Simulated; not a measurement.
BH$_{6}$N

Space group P2_1; not relaxed (largest force 0.6 eV/Å). The cell comes from a database of computed structures, not from a measurement.

Input file:

```
crystal:
  lattice:
    - [4.511786, 0.0, 0.0]
    - [0.0, 5.503327, 0.0]
    - [-0.175718, 0.0, 4.698122]
  atoms:
    - { symbol: B, position: [0.844066, 0.121996, 0.160034] }
    - { symbol: B, position: [0.155934, 0.621996, 0.839966] }
    - { symbol: H, position: [0.765808, 0.365439, 0.527956] }
    - { symbol: H, position: [0.234192, 0.865439, 0.472044] }
    - { symbol: H, position: [0.477742, 0.355489, 0.298868] }
    - { symbol: H, position: [0.522258, 0.855489, 0.701132] }
    - { symbol: H, position: [0.774135, 0.511937, 0.224089] }
    - { symbol: H, position: [0.225865, 0.011937, 0.775911] }
    - { symbol: H, position: [0.775731, 0.134492, 0.90762] }
    - { symbol: H, position: [0.224269, 0.634492, 0.09238] }
    - { symbol: H, position: [0.112498, 0.130054, 0.19109] }
    - { symbol: H, position: [0.887502, 0.630054, 0.80891] }
    - { symbol: H, position: [0.745623, 0.936612, 0.262727] }
    - { symbol: H, position: [0.254377, 0.436612, 0.737273] }
    - { symbol: "N", position: [0.706349, 0.352321, 0.314474] }
    - { symbol: "N", position: [0.293651, 0.852321, 0.685526] }
basis:
  ecutwfc: 420
  fft_grid_basis: typed
kpoints:
  mp_grid: { grid: [6, 6, 6] }
hamiltonian:
  xc: lda
  pseudopotentials: { kind: paw }
scf:
  occupations: { method: gaussian, width: 0.05 }
output:
  forces: true
  stress: true
  eigenvalues: true
  bader: true
  write_density: true
  volumetric_format: npy
  elf: true
```

Command:

```sh
dft run input.yaml --threads 4 --pin off --max-ram 8192MiB --backend cpu --events-out ev --progress --plain --runs-dir out
```

The picture shows the conventional cell (a = 4.51 Å, b = 5.50 Å, c = 4.70 Å, α = 90.00°, β = 92.14°, γ = 90.00°).

Level of theory: DFT LDA, scalar-relativistic, plane waves, PAW.

Question: How does the converged density differ from a superposition of free atoms?

Answer: H–N (1.03 Å): Δρ is +0.65 e/Å³ at the midpoint (inside or at the edge of a masked core, so read it with care).
- B–H (1.22 Å): Δρ is +0.4 e/Å³ at the midpoint (inside or at the edge of a masked core, so read it with care).
- B–N (1.60 Å): Δρ is +0.31 e/Å³ at the midpoint (close to a masked core, so read it with care).
- Over the whole cell, outside the masked cores, the largest gain lies in the shortest H–N contact, between the masked cores, and the largest loss lies at the edge of the masked core of H.
- In all about 0.17 e an atom is rearranged against the free atoms.
- Bader charges: B +1.71, H −0.58 to +0.46 and N −1.33 e.

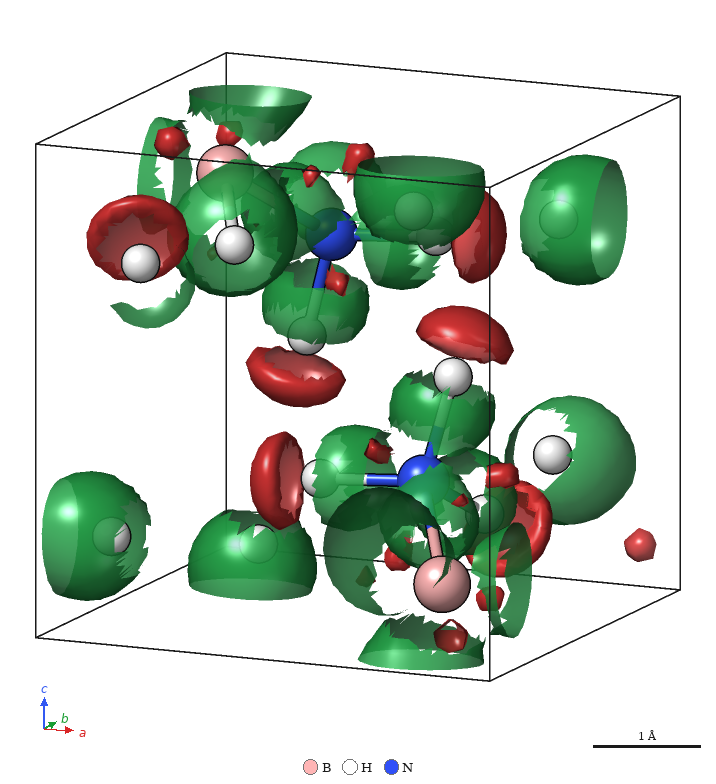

Computed deformation density: green surfaces at +0.08 and red ones at −0.08 e/Å³, in the conventional cell seen slightly off an axis (the regions close to the nuclei are left out).

Cores are masked to 0.7 Å (B), 0.4 Å (H) and 0.6 Å (N).

In a PAW calculation such maps are meaningful between the atoms, not at the nuclei.

Timing: the run behind this (16 atoms in its input) took 97 s of wall time on 4 threads of Arm Neoverse N1, with a peak memory of 0.51 GiB. The host was shared, so the time is rough. The program was a development build.
